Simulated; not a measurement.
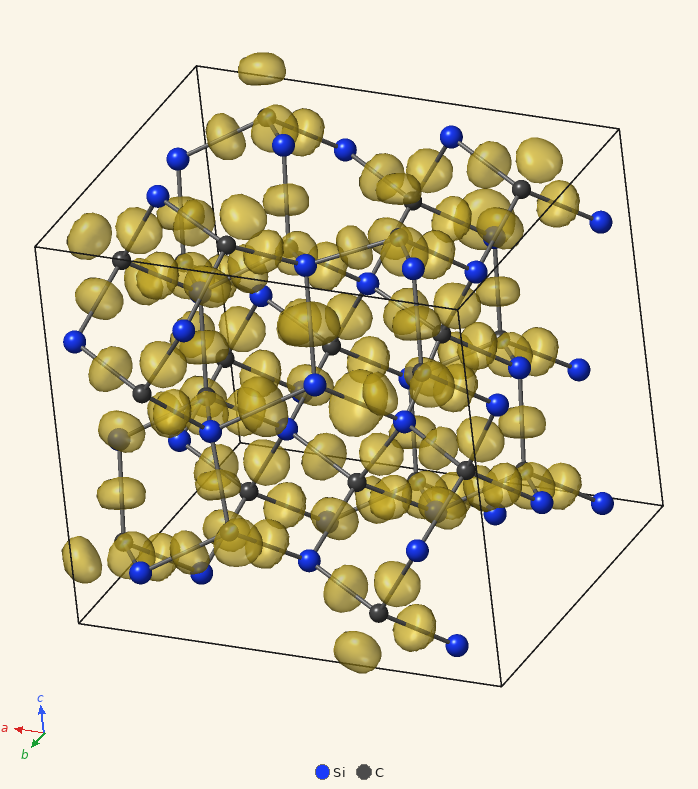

Figure 1: Si₂₅C₂₃ (cell charge +1, with a compensating background) (cell with a defect). Isosurface of the ELF at 0.85 (yellow), seen at an oblique angle. Only the valence region is drawn (cores and ρ < 0.01 e/Å³ removed). Sticks mark near contacts.

Spin-polarised.

Method: DFT PBE, scalar-relativistic, plane waves, PAW.

Core electrons are frozen (PAW), and the valence fields are smoothed inside the atomic spheres.

Input file:

```
crystal:
  lattice:
    - [3.0919365161, 5.3553911397, 5.0742922929]
    - [-6.1838730322, 0.0, 5.0742922929]
    - [3.0919365161, -5.3553911397, 5.0742922929]
  atoms:
    - { symbol: Si, position: [0.3156375728, 0.6489709061, 0.4823042394], spin: 0.2 }
    - { symbol: Si, position: [0.6653598672, 0.9986932005, 0.8320265338] }
    - { symbol: Si, position: [0.5015177921, 0.8334914164, 0.1703040292] }
    - { symbol: Si, position: [0.500158083, 0.3369706959, 0.6681844588] }
    - { symbol: Si, position: [0.3329420088, 0.1678327238, 1.0027257605] }
    - { symbol: Si, position: [0.6654426241, 0.4991499726, 0.3322680472] }
    - { symbol: Si, position: [1.0036373625, 0.8348511255, 0.6668247497] }
    - { symbol: Si, position: [0.8360590939, 0.6662753421, 1.0011660571] }
    - { symbol: Si, position: [0.1656013805, 0.9987759574, 0.3324833059] }
    - { symbol: Si, position: [0.8344993905, 0.1693924272, 0.4996086754] }
    - { symbol: Si, position: [0.1658166392, 0.4989347139, 0.8321092908] }
    - { symbol: Si, position: [0.9995318317, 0.332865165, 0.1661984984] }
    - { symbol: Si, position: [0.5063224893, 0.650953749, 0.8622737509], spin: 0.2 }
    - { symbol: Si, position: [0.8356390492, 1.0012724399, 0.1618319263] }
    - { symbol: Si, position: [0.6956070842, 0.8396558226, 0.4842870823], spin: 0.2 }
    - { symbol: Si, position: [0.6679391066, 0.328498593, 1.0023057159] }
    - { symbol: Si, position: [0.4997045399, 0.1667270533, 0.3354616021] }
    - { symbol: Si, position: [0.83339372, 0.5021282688, 0.6663712066] }
    - { symbol: Si, position: [0.1687949355, 0.8330378732, 1.0000603866] }
    - { symbol: Si, position: [0.9990509407, 0.6644229031, 0.3277289713] }
    - { symbol: Si, position: [0.3176204156, 1.0289404175, 0.6729891559], spin: 0.2 }
    - { symbol: Si, position: [0.9951652597, 0.1689723826, 0.8346057733] }
    - { symbol: Si, position: [0.3310895697, 0.4943956379, 0.1657176074] }
    - { symbol: Si, position: [0.1610623046, 0.3323842741, 0.4977562364] }
    - { symbol: Si, position: [0.4580463497, 0.7913796831, 0.6247130164], spin: 0.2 }
    - { symbol: C, position: [0.7908156281, 0.1241489614, 0.9574822948] }
    - { symbol: C, position: [0.6299026026, 0.9632591196, 0.286257566] }
    - { symbol: C, position: [0.6299257862, 0.4529242327, 0.7965692692] }
    - { symbol: C, position: [0.4589878413, 0.2898118528, 0.1271476708] }
    - { symbol: C, position: [0.7969676585, 0.6209966393, 0.4536309194] }
    - { symbol: C, position: [0.1195908994, 0.9632359359, 0.7965924529] }
    - { symbol: C, position: [0.9604810041, 0.7923211746, 0.1231451862] }
    - { symbol: C, position: [0.2869642528, 0.1303009918, 0.4543299727] }
    - { symbol: C, position: [0.9564785195, 0.2938143375, 0.6256545079] }
    - { symbol: C, position: [0.287663306, 0.6202975861, 0.9636343252] }
    - { symbol: C, position: [0.1243753501, 0.4577086835, 0.2910420168] }
    - { symbol: C, position: [0.287027551, 0.4506684014, 0.6241375259] }
    - { symbol: C, position: [0.629511873, 0.7921311107, 0.9666609368] }
    - { symbol: C, position: [0.4574708593, 0.6203608843, 0.2840017348] }
    - { symbol: C, position: [0.4587977774, 0.1333276035, 0.7961785396] }
    - { symbol: C, position: [0.293635715, 0.9580675042, 0.1256927575] }
    - { symbol: C, position: [0.6247341709, 0.2923594242, 0.4603023816] }
    - { symbol: C, position: [0.9590260908, 0.6269690483, 0.7914008376] }
    - { symbol: C, position: [0.7920990856, 0.4574697818, 0.1251054974] }
    - { symbol: C, position: [0.1173350681, 0.7908041926, 0.4536942177] }
    - { symbol: C, position: [0.7999942701, 0.9628452063, 0.6254644441] }
    - { symbol: C, position: [0.1241364485, 0.2917721641, 0.9587657523] }
    - { symbol: C, position: [0.9584388308, 0.125432419, 0.2908031152] }
  host:
    lattice:
      - [3.0919365161, 0.0, 0.0]
      - [-1.545968258, 2.6776955698, 0.0]
      - [0.0, 0.0, 5.0742922929]
    atoms:
      - { symbol: Si, position: [0.3333333333, 0.6666666667, 0.4995817072] }
      - { symbol: Si, position: [0.6666666667, 0.3333333333, 0.9995817072] }
      - { symbol: C, position: [0.3333333333, 0.6666666667, 0.8754182928] }
      - { symbol: C, position: [0.6666666667, 0.3333333333, 0.3754182928] }
total_charge: 1
basis:
  ecutwfc: 420
  xc_grid: 2
kpoints:
  mp_grid: { grid: [2, 2, 2], shift: [0.5, 0.5, 0.5] }
hamiltonian:
  xc: pbe
scf:
  occupations: { method: gaussian, width: 0.01 }
output:
  forces: true
  stress: false
  eigenvalues: true
  populations: true
  charged_corrections:
    defect_position: [0.45847276, 0.7918061, 0.62513943]
    epsilon: [[10.2148, 0.0, 0.0], [0.0, 10.2148, 0.0], [0.0, 0.0, 11.3838]]
  write_density: true
  write_potential: true
  elf: true
  volumetric_format: npy
magnetization:
  spin_polarized: true
relax:
  adjacent_minimum: "off"
  f_tol: 0.025
  max_steps: 45
```

Launched as:

```sh
dft run input.yaml --threads 4 --pin off --max-ram 10240MiB --backend cpu --events-out ev --progress --plain --runs-dir out
```

The fields are those of the run's last geometry, not of the input's.

> What do the ELF domains correspond to?

The surface consists of 92 regions between bonded C–Si atoms and four regions between bonded Si–Si atoms, counted in one cell of 48 atoms. Regions shared between cells count once.

Values along some short contacts:
Si–C (1.87 Å): the ELF peaks at about 0.90 between the atoms. Si–Si (2.17 Å): the ELF peaks at about 1 between the atoms.

> Does the calculation give a band gap?

It is gapless in this calculation (a metal or semimetal).

A run of the PBE relaxation behind this (48 atoms in its input) took 82 s of wall time on 4 threads of Arm Neoverse V1, with a peak memory of 1.6 GiB. The machine was shared with other jobs. The program was a development build.
